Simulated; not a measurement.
Take the following structure.

```yaml
crystal:
  lattice:
    - [4.36572, 0.00000, 0.00000]
    - [0.00000, 4.36572, 0.00000]
    - [0.00000, 0.00000, 9.97497]
  atoms:
    - { symbol: Eu, position: [0.00000, 0.00000, 0.00130] }
    - { symbol: Ge, position: [0.50000, 0.00000, 0.24198] }
    - { symbol: Ge, position: [0.00000, 0.50000, 0.24198] }
    - { symbol: Ge, position: [0.50000, 0.50000, 0.08741] }
    - { symbol: Ir, position: [0.00000, 0.00000, 0.34994] }
    - { symbol: Eu, position: [0.50000, 0.50000, 0.50130] }
    - { symbol: Ge, position: [0.00000, 0.50000, 0.74198] }
    - { symbol: Ge, position: [0.50000, 0.00000, 0.74198] }
    - { symbol: Ge, position: [0.00000, 0.00000, 0.58741] }
    - { symbol: Ir, position: [0.50000, 0.50000, 0.84994] }
```

**Summarise the structure in words.**

The stoichiometry is EuGe3Ir. Its lattice is body-centred tetragonal, its space group I4mm (No. 107). Cell content: 2 Eu, 6 Ge, 2 Ir, that is 2 formula units. By contacts within bonding range, the coordination numbers are Eu 12, Ge 8 to 9 (mean 8.3) and Ir 5.

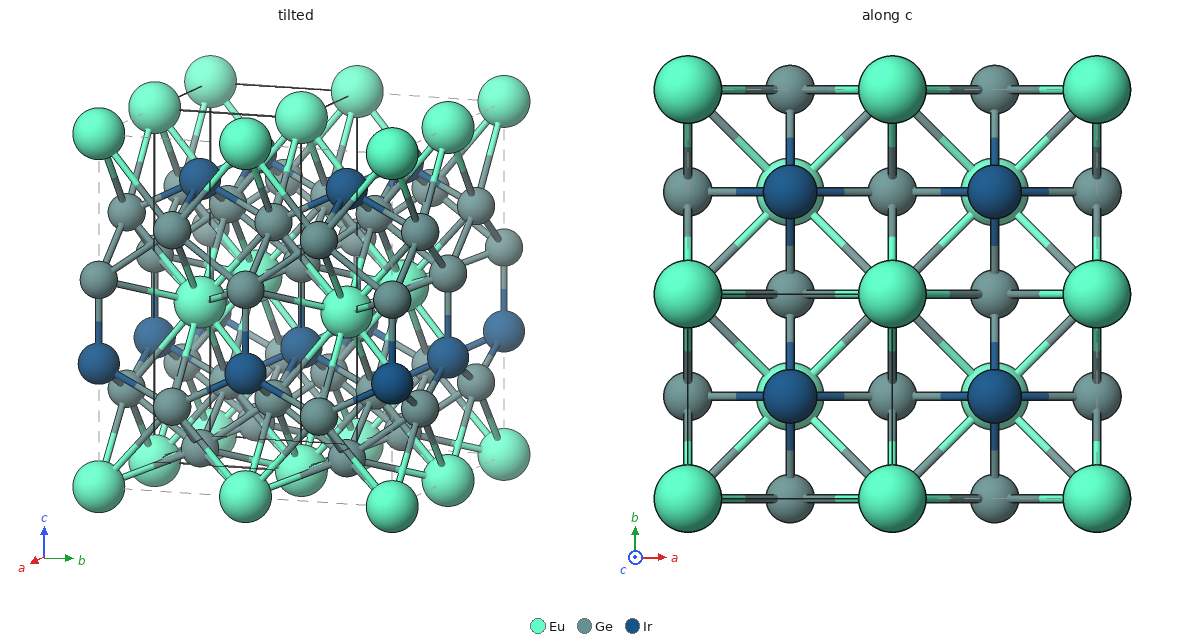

The image is a ball-and-stick drawing of a crystal, viewed slightly off an axis and along the c axis. The structure is repeated 2×2×1 times; solid lines mark one conventional unit cell.

The model was built from a structure listed in the Materials Project. It was relaxed at fixed volume with the program, DFT PBE, scalar-relativistic, plane waves, PAW.

At this level of theory the run's own cell isn't at rest (compressed, at 6 GPa), so its distances can differ from those at equilibrium, the more so the softer the solid.

Cost: the PBE fixed-volume relaxation behind this (5 atoms in its input) took 2.8 min on 4 threads of Arm Neoverse V1, with a peak memory of 0.99 GiB. The command was `dft run input.yaml --threads 4 --pin off --max-ram 7168MiB --backend cpu --events-out ev --progress --plain --runs-dir out`. The host was shared with other jobs. The program was a development build.
